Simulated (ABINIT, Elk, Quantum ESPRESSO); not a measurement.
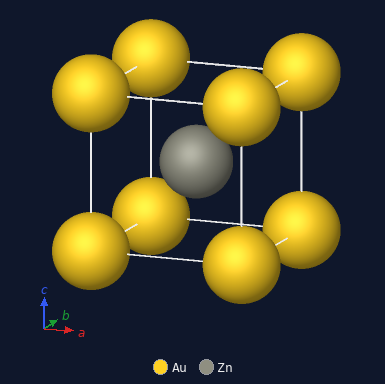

ZnAu, caesium chloride (CsCl, B2) type, space group Pm-3m (No. 221), a = 3.147 Å, b = 3.147 Å, c = 3.147 Å, α = 90.00°, β = 90.00°, γ = 90.00° (15.58 Å³/atom). Structure drawing (spheres-only), viewed slightly off an axis. One conventional unit cell is framed, with atoms on its boundary repeated. The cell is a structure as deposited in the Crystallography Open Database.

The cell was scaled uniformly, at fixed shape and fractional positions, in three programs or potential sets. Alike in all runs: functional PBE; k mesh 8 × 8 × 8 on the run's cell of 2 atoms; occupations fermi-dirac, width 0.05 eV; no spin polarisation; no spin-orbit coupling.

Energies from Quantum ESPRESSO (SSSP 1.3 efficiency):

| volume (Å³/atom) | E − E(lowest point) (meV/atom) |
| --- | --- |
| 14.648 | 64.52 |
| 14.960 | 38.90 |
| 15.272 | 20.41 |
| 15.583 | 8.25 |
| 15.895 | 1.66 |
| 16.207 | 0.00 |
| 16.518 | 2.68 |

Fit a third-order Birch-Murnaghan equation of state to these points.

V0 = 16.16 Å³/atom (a0 = 3.186 Å), B0 = 118 GPa and B0′ = 5.5. V0 lies 3.7 % above the volume of the cell as given.

The same fit in all programs:

| program | V0 (Å³/atom) | a0 (Å) | B0 (GPa) | B0′ |
| --- | --- | --- | --- | --- |
| Quantum ESPRESSO (SSSP 1.3 efficiency) | 16.16 | 3.186 | 118 | 5.5 |
| ABINIT (JTH PAW PBE v2.0) | 16.19 | 3.188 | 120 | 5.0 |
| Elk (all-electron) | ? | ? | ? | ? |

Estimate the row of Elk (all-electron).

V0 = 16.20 Å³/atom, a0 = 3.188 Å, B0 = 117 GPa and B0′ = 5.2. The other rows span 16.16 to 16.19 Å³/atom and 118 to 120 GPa.

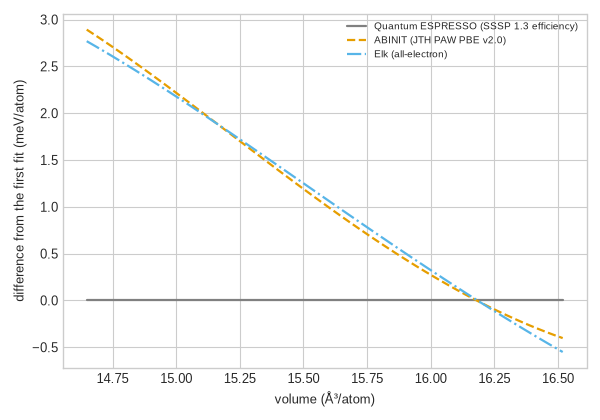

Each fitted curve, counted from its own minimum, less that of Quantum ESPRESSO (SSSP 1.3 efficiency). With one functional throughout, the spread comes from potentials, basis sets and numerical settings; B0′ is uncertain by a few tenths over so narrow a range.

Caveat: spin-orbit coupling is left out, which matters for Au, if less for volumes and forces than for levels.

Wall times with 2 atoms in the input: PBE equation of state in Quantum ESPRESSO, 3.1 min on one thread, on Arm Neoverse V1. Time covers all that its run computed. The hosts were shared with other jobs. Quantum ESPRESSO was version 7.5.
